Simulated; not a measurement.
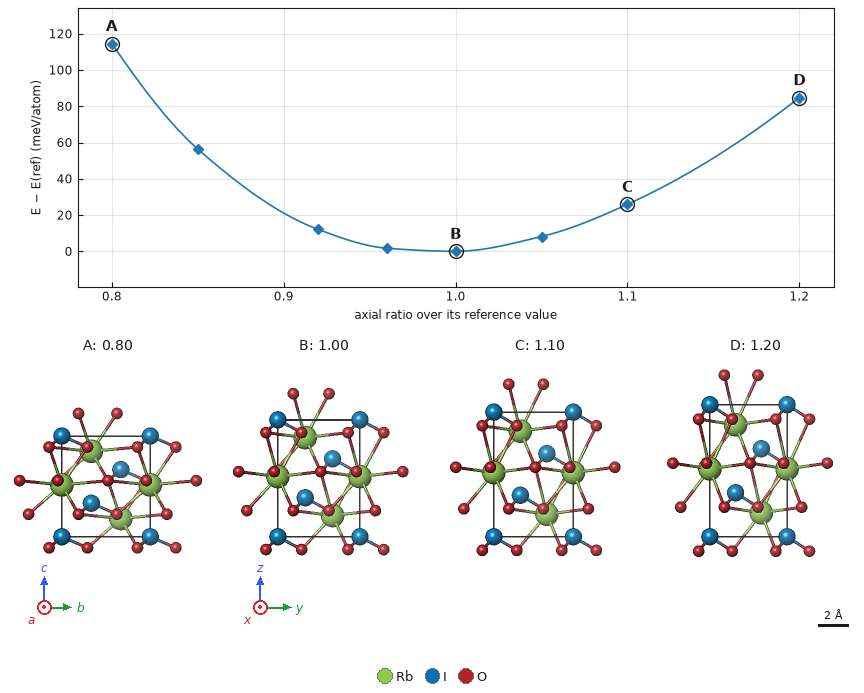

A scan of a crystal of RbIO₃ (R3m): the ratio of the cell's length along z to its lengths across, counted as 1 for the reference, is changed at fixed volume (a c/a path), with the atoms kept at their fractional coordinates. x, y and z are the Cartesian axes of the input. The lettered frames are marked on the plot. A ball-and-stick model of the conventional cell (3 times the calculation's cell), seen along the a axis. Lengths and directions refer to the drawn axes.

Theory: DFT PBEsol, scalar-relativistic, plane waves, PAW. (plane-wave cutoff 420 eV; k-point mesh 6 × 6 × 6; occupations gaussian; smearing width 0.05 eV; no spin polarisation). Energies (free energies at the smearing named) are counted from the cell as listed in its source, which wasn't relaxed.

What does the scan show?

Answer. Of the computed points the lowest is at the relative ratio 1.00, 0.0 meV/atom. The end points stand at 114.6 meV/atom (0.80) and 84.8 meV/atom (1.20). The unrelaxed reference is under a pressure of 0.9 GPa. The distortion keeps the space group R3m. At the relative ratio 0.80 the cell of the drawing goes a 6.375 → 6.868 Å, b 6.375 → 6.868 Å, c 7.866 → 6.779 Å.

Cost: 8 of the runs behind this (PBEsol single point; inputs of 5 atoms) took 2.7 to 4 s of wall time each (median 2.9 s), on one thread (processor not recorded). Launch command: `dft run input.yaml --threads 1 --pin off --max-ram 1228MiB --backend cpu --events-out ev --progress --plain --runs-dir out`. The program was a development build.
